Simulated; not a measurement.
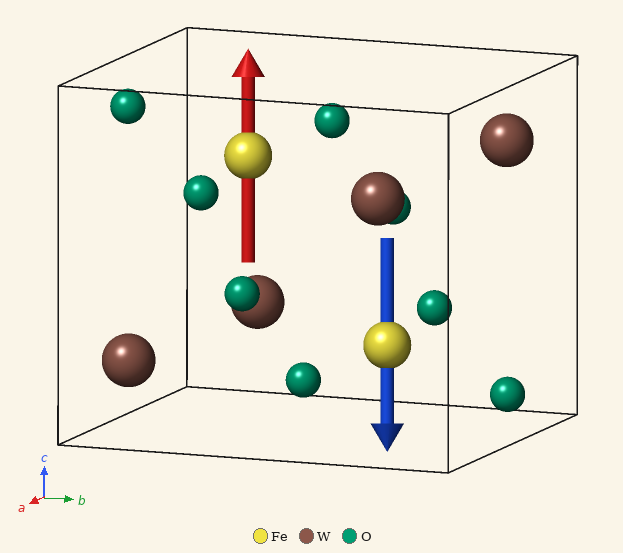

We look at a spheres-only model of the crystal slightly off an axis. The wireframe shows the simulation cell. Arrows are the site magnetic moments above 0.25 μB (those induced on non-metal atoms are left out); longer means larger, and red and blue are up and down (without spin-orbit coupling the axis itself is arbitrary).

This is the lowest state found for FeWO4. Theory: DFT, PAW plane waves, PBE+U. Numerical settings: 420 eV cutoff, k-points on a 4×3×4 grid, Fermi-Dirac smearing of 0.1 eV, U = 7.23 eV and J = 0.48 eV on Fe d, U = 2.50 eV and J = 0.96 eV on W d, collinear spins.

Q: Classify the order and state the moments.

A: Antiferromagnetic (within this cell). Site moments: 1 Fe +3.4 μB and 1 Fe −3.4 μB. The net spin moment of the whole cell is 0.0 μB.

The geometry is that of a structure as deposited in the Crystallography Open Database, scaled to 101.3 % of the listed volume, without relaxation. It was run through an electronic-structure code as a DFT input.

At this level of theory the cell isn't at rest (stretched, at -5 GPa and force components up to 2.3 eV/Å), so its distances can differ from those at equilibrium, the more so the softer the solid, and its magnetic state may change on relaxation.

Run time: the run behind this (12 atoms in its input) took 2.1 min of wall time on 2 threads (processor not recorded). Launch command: `dft run input.yaml --threads 2 --pin off --max-ram 5120MiB --backend cpu --events-out ev --progress --plain --runs-dir out`. The program was a development build.
